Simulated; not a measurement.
This input was run:

```
crystal:
  lattice:
    - [-2.9637981456, 3.2834603796, 3.283463802]
    - [2.9637981456, -3.2834603796, 3.283463802]
    - [2.9637981456, 3.2834603796, -3.283463802]
  atoms:
    - { symbol: Ti, position: [0.5000883706, 0.7500883706, 0.75] }
    - { symbol: Ti, position: [0.4999116294, 0.2499116294, 0.25] }
    - { symbol: Ti, position: [0.0, 0.0, 0.5] }
    - { symbol: Ti, position: [0.0, 0.5, 0.0] }
    - { symbol: O, position: [0.3051314063, 0.3051253694, 0.4999939631] }
    - { symbol: O, position: [0.1948696251, 0.2500008593, 0.9448687658] }
    - { symbol: O, position: [0.3051314063, 0.8051374432, 6.0369e-06] }
    - { symbol: O, position: [0.8051320936, 0.2500008593, 0.5551312342] }
    - { symbol: O, position: [0.1948679064, 0.7499991407, 0.4448687658] }
    - { symbol: O, position: [0.8051303749, 0.7499991407, 0.0551312342] }
    - { symbol: O, position: [0.6948685937, 0.1948625568, 0.9999939631] }
    - { symbol: O, position: [0.6948685937, 0.6948746306, 0.5000060369] }
basis:
  ecutwfc: 420
kpoints:
  mp_grid: { grid: [6, 6, 6] }
  band_path:
    path:
      - [[0.0, 0.0, 0.0], [0.5, 0.5, -0.5], [0.45369144, 0.54630856, -0.45369144]]
      - [[-0.45369144, 0.45369144, 0.45369144], [0.0, 0.0, 0.0], [0.49999948, -0.49999948, 0.49999948]]
      - [[0.0, 0.0, 0.0], [0.0, 0.5, 0.0], [0.25, 0.25, 0.25], [0.5, 0.0, 0.0], [0.0, 0.0, 0.0], [0.0, 0.0, 0.5], [0.25, 0.25, 0.25]]
    npoints: 10
hamiltonian:
  xc: pbe
scf:
  occupations: { method: gaussian, width: 0.02 }
  n_extra_bands: 30
output:
  forces: true
  stress: true
  eigenvalues: true
  populations: true
  dos: { projected: true, de: 0.02, nscf_kmesh: { grid: [9, 9, 9] } }
  bader: false
```

Command:
```bash
dft run input.yaml --threads 2 --pin off --max-ram 5120MiB --backend cpu --events-out ev --progress --plain --runs-dir out
```

What will the band structure and density of states look like? The path is Γ–X–F2|Σ0–Γ–Y0|Γ–R–W–S–Γ–T–W.

The material is gapped. The gap along this path is 1.86 eV and direct: both edges lie at Γ. The top valence level at Γ is a single band, not degenerate (spin aside). The top valence band spans 1.1 eV and the lowest conduction band 0.7 eV. The direct gaps are 1.86 eV at Γ, 2.88 eV at T and 3.35 eV at W.

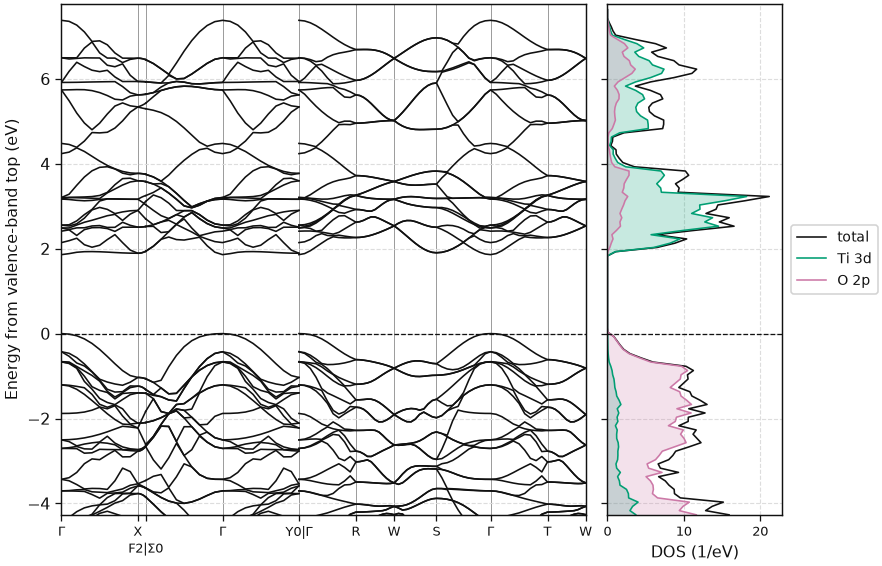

Band structure and density of states. Energies are counted from the top of the valence band. The partial curves are projected on Löwdin-orthogonalised atomic shells.

Cost: the PBE single point behind this (12 atoms in its input) took 2.3 min on 2 threads of AMD EPYC (Zen 3), with a peak memory of 0.96 GiB. The host was shared with other jobs. The program was a development build.
